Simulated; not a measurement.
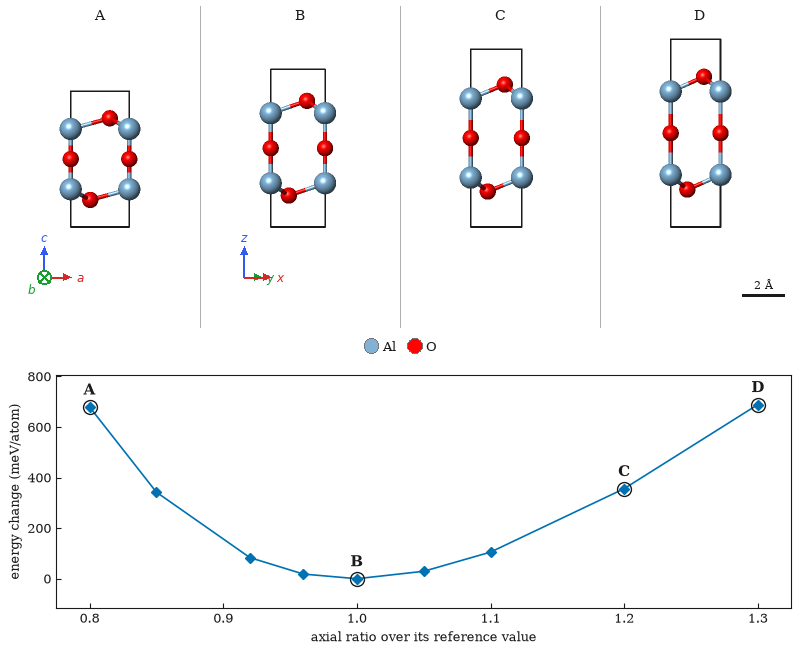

Energy scan for solid Al2O3 (P-3m1), in which the ratio of the cell's length along z to its lengths across, counted as 1 for the reference, is changed at fixed volume (a c/a path), with the atoms kept at their fractional coordinates. x, y and z are the Cartesian axes of the input. The lettered frames are marked on the plot. The picture is a ball-and-stick view of the cell of the calculation, seen along the b axis.

Computed with DFT r2SCAN, scalar-relativistic, plane waves, PAW. (plane-wave cutoff 500 eV; k-point mesh 12 × 12 × 4; occupations gaussian; smearing width 0.05 eV; no spin polarisation). Energies (free energies at the smearing named) are counted from the cell as listed in its source, which wasn't relaxed.

**Describe the profile.**

The lowest computed point lies at the relative ratio 1.00 (0 meV/atom). The end points stand at 679 meV/atom (0.80) and 689 meV/atom (1.30). The unrelaxed reference is under a pressure of −5.5 GPa. The distortion keeps the space group P-3m1. At the relative ratio 1.30 the cell of the drawing goes a 3.017 → 2.765 Å, b 3.017 → 2.765 Å, c 7.575 → 9.022 Å. The band gap on the mesh, 2.96 eV in the reference, closes at 1.30.

Limits of the set-up: without a dispersion correction the spacing of layers or molecules that only dispersion holds together is unreliable.

Run times: 9 of the runs behind this (r2SCAN single point; inputs of 5 atoms) took 5.3 to 11 s of wall time each (median 7.3 s), on one thread of virtual AMD Turin (Zen 5). Launch command: `dft run input.yaml --threads 1 --pin off --max-ram 2560MiB --backend cpu --events-out ev --progress --plain --runs-dir out`. The hosts were shared, and the program was a development build.
